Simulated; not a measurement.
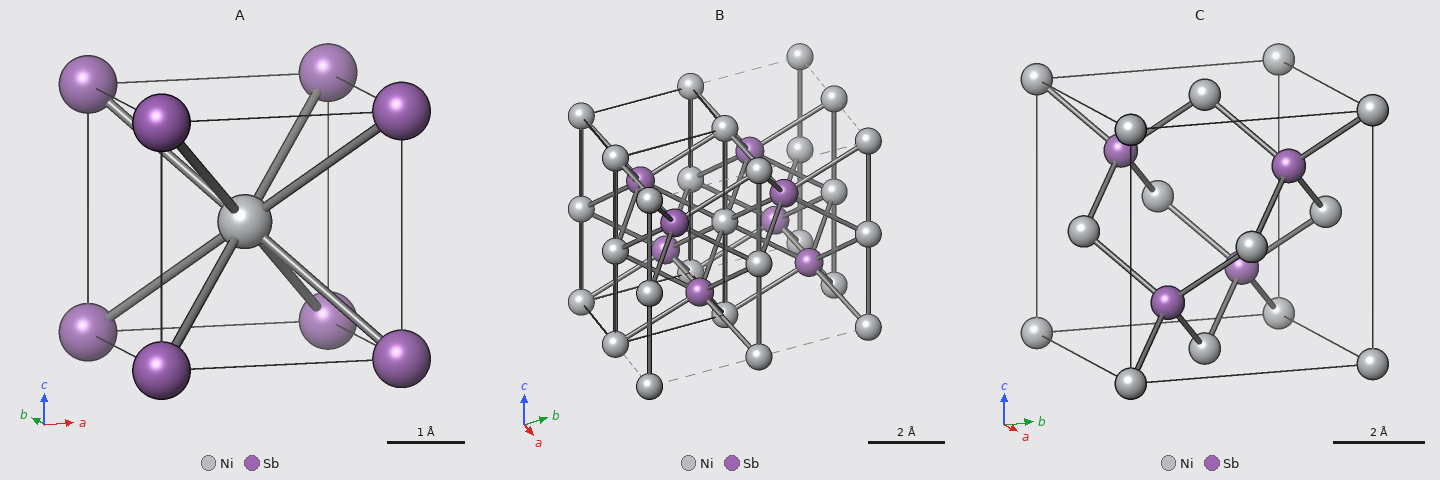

Three structures of NiSb, each relaxed to rest (conventional cells in solid outline, small ones repeated, each panel with its own scale). Method: DFT PBE, scalar-relativistic, plane waves, PAW, without spin polarisation (spin-restricted runs, not always the ground states).

### What are the structures shown?

A: caesium chloride (CsCl, B2) type, Pm-3m; B: nickel arsenide (NiAs) type, P6_3/mmc; C: zinc blende (sphalerite type), F-43m.

### Which of these is lowest in energy, and how far above it do the others lie?

B, then A (+389 meV/atom) and C (+452 meV/atom), energies at zero smearing.

### Collect the results in a table.

| panel | structure | E − E(lowest) (meV/atom) | volume (Å³/atom) | gap (eV) |
| --- | --- | --- | --- | --- |
| B | P6_3/mmc | 0 | 17.6 | metal |
| A | Pm-3m | 389 | 17.4 | metal |
| C | F-43m | 452 | 23.3 | metal |

Some of these may be structure types tried for this composition rather than known phases, and the most stable form need not be among them. Gaps are taken on the k-mesh, the band path or extra points of each run.

Time and hardware: 3 timed runs behind this (PBE cell relaxation; inputs of 2 to 6 atoms) took 39 s to 3.3 min of wall time each, on one thread of various Arm Neoverse and Intel Xeon processors. The hosts were shared, so the times are rough. The program was a development build.
